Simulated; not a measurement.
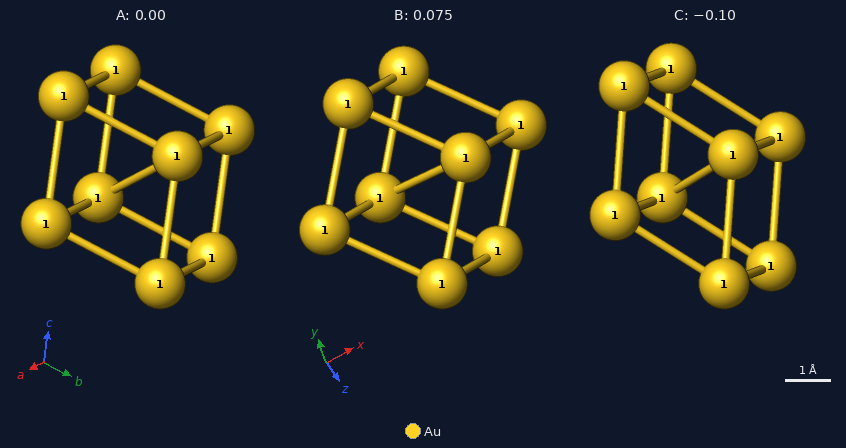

A scan of solid Au (Im-3m): the cell is strained along x and oppositely along y, with the atoms kept at their fractional coordinates. x, y and z are the Cartesian axes of the input. A ball-and-stick model of the cell of the calculation, seen slightly off an axis.

Level of theory: DFT r2SCAN, scalar-relativistic, plane waves, PAW. Set-up: plane-wave cutoff 500 eV; k-point mesh 24 × 24 × 24; occupations gaussian; smearing width 0.15 eV; no spin polarisation. Energies (free energies at the smearing named) are counted from the cell as listed in its source, which wasn't relaxed.

Rank the frames from lowest to highest energy.

Answer. Lowest first: C (the strain −0.10, −12.8 meV/atom), B (the strain 0.075, −7.9 meV/atom), A (the strain 0.00, 0.0 meV/atom). Over the whole scan: of the computed points the lowest is at the strain −0.10 and 0.10 (by symmetry), −12.8 meV/atom. A local maximum lies at 0.00 (0.0 meV/atom). The energy is still falling at the end of the range, so the minimum along this coordinate lies there or beyond. The unrelaxed reference is under a pressure of −4.7 GPa. The distortion takes the space group from Im-3m to Immm. At the strain −0.10 the cell of the drawing goes a 2.870 → 2.880 Å, b 2.870 → 2.880 Å, c 2.870 → 2.880 Å, α 109.5° → 117.6°, β 109.5° → 101.5°, γ 109.5° → 109.7°.

Run times: 9 of the runs behind this (r2SCAN single point) took 4.3 to 25 s of wall time each (median 19 s), on one thread of AMD EPYC 9R45 (Zen 5). Launch command: `dft run input.yaml --threads 1 --pin off --max-ram 2560MiB --backend cpu --events-out ev --progress --plain --runs-dir out`. The hosts were shared, and the program was a development build.
